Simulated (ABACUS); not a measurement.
System: CdI2-type CdI$_{2}$, space group P-3m1, 3 atoms in the cell. The cell is scaled at fixed shape and fractional positions. At 36.38 Å³/atom, a = 4.272 Å, c = 6.904 Å (hexagonal axes). Level of theory: LDA, PseudoDojo NC SR 0.4.1 LDA stringent, no spin polarisation, no spin-orbit coupling, 6×6×3 k mesh, 1401 eV cutoff, Fermi-Dirac smearing of 0.05 eV; code ABACUS.

At 36.38 Å³/atom the direct gaps are 2.27 eV (Γ), 2.61 eV (M) and 3.58 eV (K).

**How does each gap move from 33.52 Å³/atom to 37.80 Å³/atom?**

Γ falls by 0.44 eV, M falls by 0.19 eV and K falls by 0.40 eV. Straight lines against ln V have slopes of −3.7 eV at Γ, −1.6 eV at M and −3.3 eV at K.

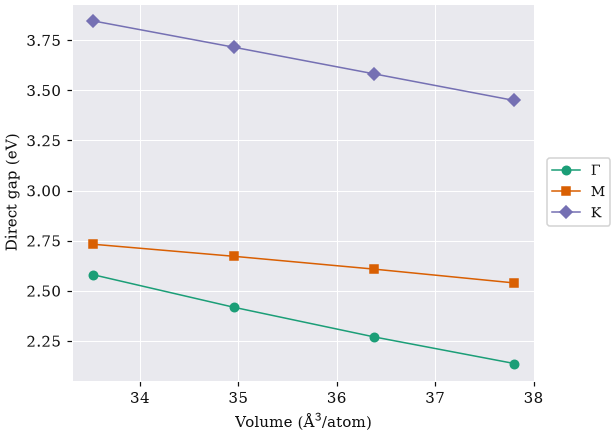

Direct gap at each named k point.

| volume | Γ (eV) | M (eV) | K (eV) | pressure (GPa) |
| --- | --- | --- | --- | --- |
| 33.52 Å³/atom | 2.58 | 2.73 | 3.85 | 0.5 |
| 34.95 Å³/atom | 2.42 | 2.67 | 3.71 | −1.1 |
| 36.38 Å³/atom | 2.27 | 2.61 | 3.58 | −2.4 |
| 37.80 Å³/atom | 2.14 | 2.54 | 3.45 | −3.3 |

The smallest gap over all k points computed is 2.29, 2.26, 2.17 and 2.05 eV in turn; it lies up to 0.29 eV under the lowest value plotted. Spin-orbit coupling is left out, which matters for I. LDA, GGA and most meta-GGA functionals understate gaps. A mesh with an odd division misses points of the zone boundary, where a smaller gap can lie.

Cost: 4 timed runs behind this (LDA equation of state; inputs of 3 atoms) took 31 to 32 s of wall time each, on 4 MPI ranks of Intel Xeon Platinum 8559C (Emerald Rapids). Launch command: `OMP_NUM_THREADS=1 mpirun -np 4 abacus > log`. The hosts were shared, so the times are rough.
